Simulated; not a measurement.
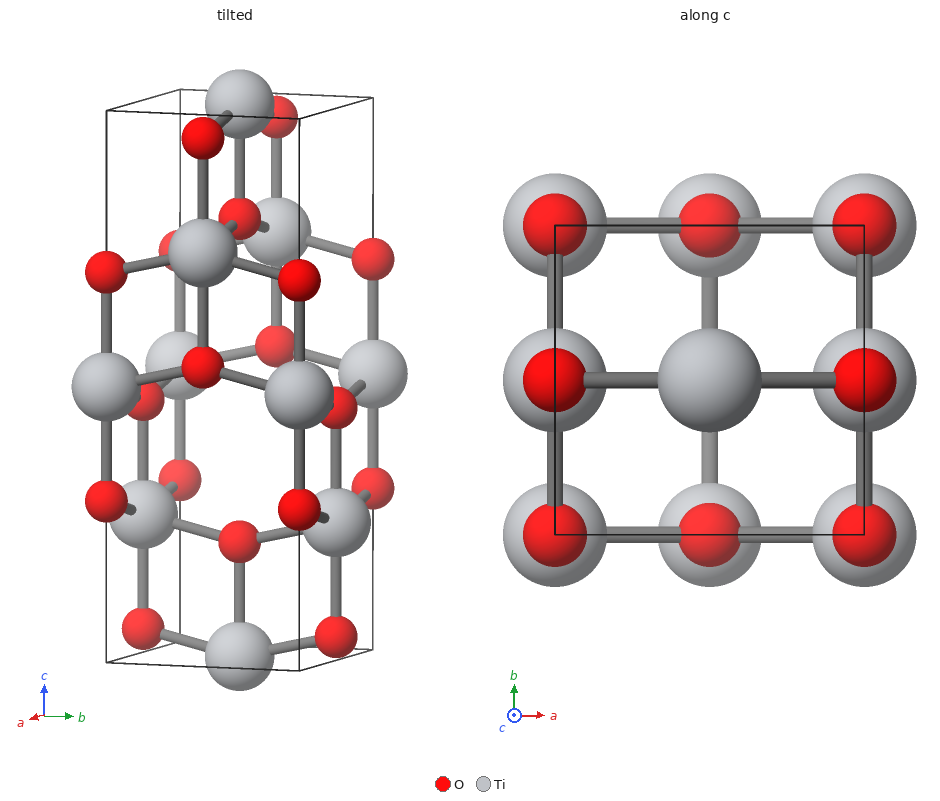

Drawn in the ball-and-stick manner and seen slightly off an axis and along the c axis. The frame is the drawn cell (a repeat of the simulation cell); atoms at its boundary are shown with their periodic copies.

TiO2, a = 3.78 Å, b = 3.78 Å, c = 10.16 Å, α = 90.04°, β = 90.04°, γ = 90.00°.

Computed with DFT r2SCAN, scalar-relativistic, plane waves, PAW. Settings: plane waves to 500 eV, k-points about 0.30 Å⁻¹ apart, Gaussian smearing of 0.05 eV, no spin polarisation.

**Is the electronic structure metallic or gapped?**

A semiconductor at this level, with a gap of 2.48 eV on the k-mesh (the true edges may lie between mesh points, so the gap can be somewhat smaller).

**How far is the cell from zero pressure?**

The computed pressure is -11.0 GPa (stretched: it would shrink). The stress isn't hydrostatic: its largest component is 17.4 GPa in size.

It goes back to a structure listed in the Materials Project. The cell was then strained or its atoms displaced on purpose. It went into a calculation with the program.

At this level of theory the cell isn't at rest (stretched, at -11 GPa and forces up to 0.7 eV/Å), so its distances can differ from those at equilibrium, the more so the softer the solid.

The r2SCAN single point behind this (6 atoms in its input) took 38 s of wall time on one thread of Intel Xeon at 2.5 GHz (Skylake/Cascade Lake), with a peak memory of 0.62 GiB. Launch command: `dft run input.yaml --threads 1 --pin off --max-ram 2560MiB --backend cpu --events-out ev --progress --plain --runs-dir out`. The host was shared, and the program was a development build.
